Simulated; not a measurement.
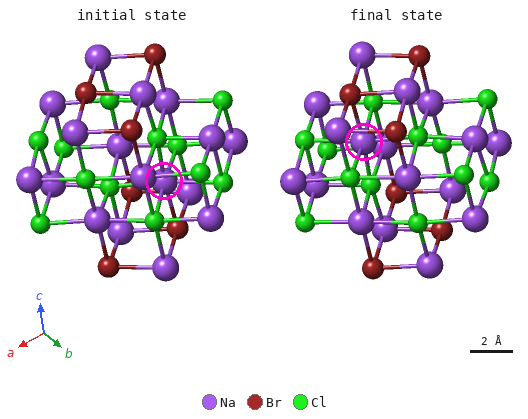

The two relaxed end points of a path for a defect cell of composition Na$_{11}$Br$_{4}$Cl$_{8}$ (cell charge −1) with a Na vacancy (23 atoms in the cell). The picture is a ball-and-stick view of the atoms within 5.5 Å of the middle of the path, seen from a free direction. The moving atom is ringed, with any periodic copies. Bonds to atoms that aren't drawn are left out.

All numbers below come from DFT PBEsol, scalar-relativistic, plane waves, PAW.

Settings: plane-wave cutoff 420 eV; k-point mesh 4 × 4 × 2; Gaussian smearing 0.05 eV; 3 movable images; climbing image from the first iteration; force threshold 0.05 eV/Å; iteration limit 60.

Start:
```xyz
23
Lattice="-8.0984 0.0000 0.0000 0.0000 8.0984 0.0000 2.0246 -2.0246 -8.5661" Properties=species:S:1:pos:R:3 pbc="T T T"
Na   -4.0473    0.0010   -5.6478
Na   -0.0010    4.0473   -5.6478
Na   -4.0484    4.0484   -5.6259
Na    2.0049   -2.0049   -8.4968
Na   -2.0055   -2.0038   -8.4871
Na    2.0038    2.0055   -8.4871
Na   -2.0066    2.0066   -8.5020
Na   -1.9839    1.9839   -2.9755
Na   -6.1151    1.9827   -2.9889
Na   -1.9827    6.1151   -2.9889
Na   -6.1125    6.1125   -2.9930
Br   -2.0300    6.0702   -0.0227
Br   -6.0682    6.0682   -0.0591
Br   -2.0309    2.0309   -0.0868
Br   -6.0702    2.0300   -0.0227
Cl    0.0055    4.0542   -2.8725
Cl   -4.0576    4.0576   -2.8234
Cl    0.0080   -0.0080   -2.7242
Cl   -4.0542   -0.0055   -2.8725
Cl   -2.1119    5.9862   -5.7075
Cl   -5.9853    5.9853   -5.7142
Cl   -2.1122    2.1122   -5.7024
Cl   -5.9862    2.1119   -5.7075
```

End:
```
Na Br Cl
1.0
    -8.09845    0.00000    0.00000
     0.00000    8.09845    0.00000
     2.02461   -2.02461   -8.56613
Na Br Cl
11 4 8
Direct
  0.66819 0.16819 0.65264
  0.15787 0.65787 0.65060
  0.66795 0.65767 0.65108
  0.99973 0.00466 0.00923
  0.50409 0.00409 0.00748
  0.99959 0.49959 0.00810
  0.50467 0.49973 0.00923
  0.33540 0.33505 0.34069
  0.15767 0.16795 0.65108
  0.33591 0.83591 0.34324
  0.83505 0.83540 0.34069
  0.24898 0.74898 0.99310
  0.74867 0.74979 0.99735
  0.24979 0.24867 0.99735
  0.74669 0.24669 0.98987
  0.09417 0.59417 0.33293
  0.57265 0.59425 0.33371
  0.09425 0.07265 0.33371
  0.57277 0.07277 0.33431
  0.41656 0.91656 0.67040
  0.91684 0.91556 0.66466
  0.41556 0.41684 0.66466
  0.92148 0.42148 0.68198
```

### Predict the minimum-energy path and its barrier.

The barrier is about 0.54 eV in both directions, with image 2 at the top; the ends have the same energy. It is a vacancy jump: a nearby atom moves into the empty site and leaves its own site empty. A Na atom travels furthest, 3.77 Å from end to end, along [2 −1 2], on a straight line. At the highest image its nearest neighbour (Cl) is 2.49 Å away, against 2.72 Å at the start, and the surrounding atoms stand up to 0.39 Å off the mean of their end positions. The band is converged.

Energies of the converged images:

```json
{"image": "0", "path (Å)": "0.00", "E (eV)": "0.000"}
{"image": "1", "path (Å)": "1.06", "E (eV)": "0.248"}
{"image": "2", "path (Å)": "2.11", "E (eV)": "0.536"}
{"image": "3", "path (Å)": "3.17", "E (eV)": "0.248"}
{"image": "4", "path (Å)": "4.23", "E (eV)": "0.000"}
```

The geometry at the top of the path:

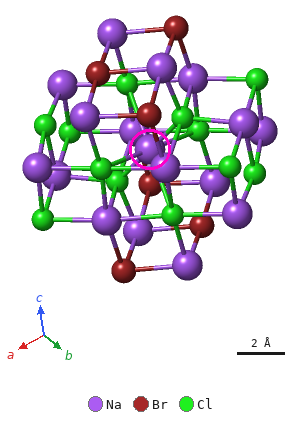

Limits of the set-up: the periodic images lie only 8.1 Å apart, so the values are limited by the cell's size; the cell is charged, on a uniform background, and energies carry no finite-size correction.

The run took 3.1 min on 4 threads of AMD EPYC 9R45 96-Core Processor (Zen 5), with other jobs on the host, peak memory 4.3 GiB.
